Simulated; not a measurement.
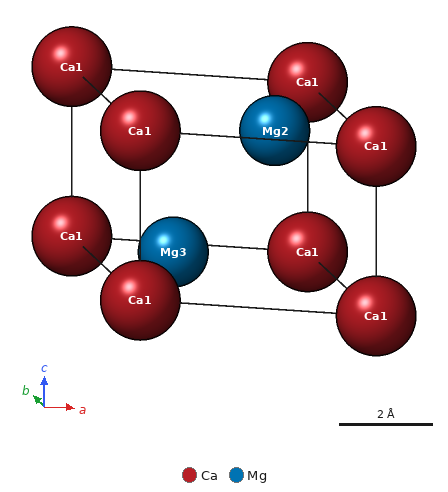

Figure 1. The structure as given in the input (spheres-only view of the cell of the calculation, seen slightly off an axis; atoms are numbered from 1 in the order of the input).

**What a change does: single-point calculation on CaMg2**

System: CaMg2 (3 atoms in the cell).
Method of run 1: DFT PBE, scalar-relativistic, plane waves, PAW, no spin polarisation.

The structure was made by swapping elements on the sites of another compound; it need not be a known phase. Text and figures count atoms from 1; the logs count them from 0 in places.

**The input, run 1**
```yaml
crystal:
  lattice:
    - [5.2604059105, 0.0, 0.0]
    - [-2.6302029552, 4.5556451527, 0.0]
    - [0.0, 0.0, 3.8243309484]
  atoms:
    - { symbol: Ca, position: [0.0, 0.0, 0.0] }
    - { symbol: Mg, position: [0.66666667, 0.33333333, 0.9365969897] }
    - { symbol: Mg, position: [0.33333333, 0.66666667, 0.0634030103] }
basis:
  ecutwfc: 420
kpoints:
  mp_grid: { grid: [6, 6, 6] }
hamiltonian:
  xc: pbe
scf:
  occupations: { method: gaussian, width: 0.1 }
output:
  forces: true
  stress: true
  eigenvalues: true
```

Command:
```bash
dft run input.yaml --threads 1 --pin off --max-ram 1331MiB --backend cpu --events-out ev --progress --plain --runs-dir out
```

Hardware: 1 thread of an x86-64 CPU, shared host.

**Output, shortened to warnings, some set-up lines, iterations and results (run 1)**
```
Basis set: ecut = 420 eV, 1783 PW (Γ), exchange–correlation on 72×72×54 points (8 copies of the dense FFT grid, shifted against one another)
Symmetry: 12 space group operations
k-points: 34 of 216
Initial density: superposition of atomic densities (neutral atoms: chi_scale 0, normalization atom), corrected by the library's trained network
[...]
SCF iter   1: F=—  HF=-5663.180861 eV  |F-HF|=—  |Δ(HF+E_count)|=         —  Δρ=1.61e-3  dr2=7.94e-3  ethr=1.77e-3  ⟨swp⟩=7.0  Hψ=3506  notcnv=0
SCF iter   2: F=—  HF=-5663.179900 eV  |F-HF|=—  |Δ(HF+E_count)|=   9.61e-4  Δρ=1.23e-3  dr2=4.63e-3  ethr=2.65e-5  ⟨swp⟩=1.1  Hψ=924  notcnv=0
SCF iter   3: F=—  HF=-5663.179188 eV  |F-HF|=—  |Δ(HF+E_count)|=   7.12e-4  Δρ=5.93e-4  dr2=8.15e-4  ethr=1.54e-5  ⟨swp⟩=1.5  Hψ=673  notcnv=0
SCF iter   4: F=—  HF=-5663.178975 eV  |F-HF|=—  |Δ(HF+E_count)|=   2.13e-4  Δρ=2.27e-4  dr2=3.43e-5  ethr=2.72e-6  ⟨swp⟩=2.0  Hψ=754  notcnv=0
SCF iter   5: F=—  HF=-5663.178978 eV  |F-HF|=—  |Δ(HF+E_count)|=   3.02e-6  Δρ=4.28e-5  dr2=2.08e-6  ethr=1.14e-7  ⟨swp⟩=2.0  Hψ=1164  notcnv=0
SCF iter   6: F=—  HF=-5663.178977 eV  |F-HF|=—  |Δ(HF+E_count)|=   2.18e-7  Δρ=1.03e-5  dr2=1.53e-7  ethr=6.93e-9  ⟨swp⟩=3.0  Hψ=1183  notcnv=0
SCF iter   7: F=-5663.178977 eV  HF=-5663.178977 eV  |F-HF|=3.22e-9  |Δ(HF+E_count)|=   1.67e-8  Δρ=3.06e-6  dr2=1.43e-8  ethr=3.33e-10  ⟨swp⟩=5.5  Hψ=2710  notcnv=0
SCF 1 converged in 7 iterations: F = -5663.178977 eV  dr2 = 1.43e-8
SCF converged after 7 iterations
Free energy (F): -5663.178977 eV
Harris-Foulkes:  -5663.178977 eV  (|F-HF|=3.22e-9)
Internal energy: -5663.164866 eV  (E = F + TS)
E sigma→0 (E₀):  -5663.171922 eV
Entropy (-TS):   -0.014111 eV (-4.704 meV/atom)
Fermi energy:    4.836438 eV
--- Per-component energies (eV) ---
  E_band       = -902.267863
  E_kinetic    = 428.015248
  E_local      = -4358.391573  (includes V_loc(G=0)·N_el)
  E_nonlocal   = 256.410792
  E_hartree    = 1568.036357
  E_xc         = -193.156574
  E_vxc        = -243.320676  (∫ρ·V_xc dr)
  E_paw        = -1443.449064  (= ΣΔE_a)
  E_vpaw       = -121.056470  (= ΣTr[D̂ρ^β])
  E_aug_tail   = -0.000012  (compensation charges beyond the density's cutoff)
  E_ewald      = -1920.630040
  E_smearing   = -0.014111  (= −TS)
  E_closure    = -0.000000  (closes the sum)
  Σ components = -5663.178977   (vs F -5663.178977, Δ=0.00e0)
--- Forces (eV/Å), atoms counted from 1 ---
  atom   1  Ca     0.00000000    -0.00000000     0.00000000
  atom   2  Mg    -0.00000000    -0.00000000    -0.26766412
  atom   3  Mg     0.00000000     0.00000000     0.26766412
  max |Σ_I F_I| component: 2.31e-17 eV/Å
--- Stress (GPa, compression-positive) ---
        8.008136      -0.000000      -0.000000
       -0.000000       8.008136       0.000000
       -0.000000       0.000000      -4.148197
  P = ⅓ Tr σ = 3.9560 GPa (39.560 kbar)
```

For run 2 the input was changed thus:
```diff
-  mp_grid: { grid: [6, 6, 6] }
+  mp_grid: { grid: [9, 9, 12] }
+  write_density: true
+  write_potential: true
+  elf: true
+  volumetric_format: npy
```

What does this change do to the results?

The free energy of run 2 is 7.5 meV per atom lower, which measures how much it depends on this numerical setting. The number of SCF iterations is the same. The irreducible k-points go from 34 to 119.

**Output, shortened to warnings, some set-up lines, iterations and results (run 2)**
```
Basis set: ecut = 420 eV, 1783 PW (Γ), exchange–correlation on 72×72×54 points (8 copies of the dense FFT grid, shifted against one another)
Symmetry: 12 space group operations
k-points: 119 of 972
Initial density: superposition of atomic densities (neutral atoms: chi_scale 0, normalization atom), corrected by the library's trained network
[...]
SCF iter   1: F=—  HF=-5663.203126 eV  |F-HF|=—  |Δ(HF+E_count)|=         —  Δρ=1.62e-3  dr2=7.68e-3  ethr=1.77e-3  ⟨swp⟩=7.0  Hψ=12520  notcnv=0
SCF iter   2: F=—  HF=-5663.202311 eV  |F-HF|=—  |Δ(HF+E_count)|=   8.15e-4  Δρ=1.25e-3  dr2=4.66e-3  ethr=2.56e-5  ⟨swp⟩=1.1  Hψ=3284  notcnv=0
SCF iter   3: F=—  HF=-5663.201639 eV  |F-HF|=—  |Δ(HF+E_count)|=   6.71e-4  Δρ=5.80e-4  dr2=8.33e-4  ethr=1.55e-5  ⟨swp⟩=1.4  Hψ=2327  notcnv=0
SCF iter   4: F=—  HF=-5663.201448 eV  |F-HF|=—  |Δ(HF+E_count)|=   1.91e-4  Δρ=2.29e-4  dr2=4.33e-5  ethr=2.78e-6  ⟨swp⟩=2.0  Hψ=2666  notcnv=0
SCF iter   5: F=—  HF=-5663.201450 eV  |F-HF|=—  |Δ(HF+E_count)|=   1.64e-6  Δρ=4.35e-5  dr2=2.89e-6  ethr=1.44e-7  ⟨swp⟩=2.1  Hψ=3881  notcnv=0
SCF iter   6: F=—  HF=-5663.201449 eV  |F-HF|=—  |Δ(HF+E_count)|=   4.27e-7  Δρ=1.13e-5  dr2=2.76e-7  ethr=9.65e-9  ⟨swp⟩=2.3  Hψ=3283  notcnv=0
SCF iter   7: F=-5663.201449 eV  HF=-5663.201449 eV  |F-HF|=5.64e-9  |Δ(HF+E_count)|=   3.55e-8  Δρ=3.96e-6  dr2=2.32e-8  ethr=3.33e-10  ⟨swp⟩=9.3  Hψ=15107  notcnv=0
SCF 1 converged in 7 iterations: F = -5663.201449 eV  dr2 = 2.32e-8
SCF converged after 7 iterations
Free energy (F): -5663.201449 eV
Harris-Foulkes:  -5663.201449 eV  (|F-HF|=5.64e-9)
Internal energy: -5663.191525 eV  (E = F + TS)
E sigma→0 (E₀):  -5663.196487 eV
Entropy (-TS):   -0.009924 eV (-3.308 meV/atom)
Fermi energy:    4.817457 eV
--- Per-component energies (eV) ---
  E_band       = -902.113335
  E_kinetic    = 428.002510
  E_local      = -4358.633333  (includes V_loc(G=0)·N_el)
  E_nonlocal   = 256.460658
  E_hartree    = 1568.236915
  E_xc         = -193.168956
  E_vxc        = -243.337739  (∫ρ·V_xc dr)
  E_paw        = -1443.459266  (= ΣΔE_a)
  E_vpaw       = -121.082093  (= ΣTr[D̂ρ^β])
  E_aug_tail   = -0.000012  (compensation charges beyond the density's cutoff)
  E_ewald      = -1920.630040
  E_smearing   = -0.009924  (= −TS)
  E_closure    = -0.000000  (closes the sum)
  Σ components = -5663.201449   (vs F -5663.201449, Δ=0.00e0)
--- Forces (eV/Å), atoms counted from 1 ---
  atom   1  Ca     0.00000000     0.00000000     0.00000000
  atom   2  Mg     0.00000000    -0.00000000    -0.26341817
  atom   3  Mg     0.00000000     0.00000000     0.26341817
  max |Σ_I F_I| component: 9.25e-18 eV/Å
--- Stress (GPa, compression-positive) ---
        8.098692      -0.000000      -0.000000
       -0.000000       8.098692       0.000000
        0.000000       0.000000      -4.192445
  P = ⅓ Tr σ = 4.0016 GPa (40.016 kbar)
```

**The two runs side by side**

```tsv
quantity	run 1	run 2
outcome	converged	converged
free energy per atom (eV)	−1887.7263	−1887.7338
energy per atom, smearing taken to zero (eV)	−1887.7240	−1887.7322
gap on the mesh (eV)	0.00	0.00
pressure (GPa)	3.96	4.00
largest force (eV/Å)	0.268	0.263
SCF iterations	7	7
irreducible k-points	34	119
plane waves at Γ	1783	1783
wall time (shared host)	5.7 s	22 s
```
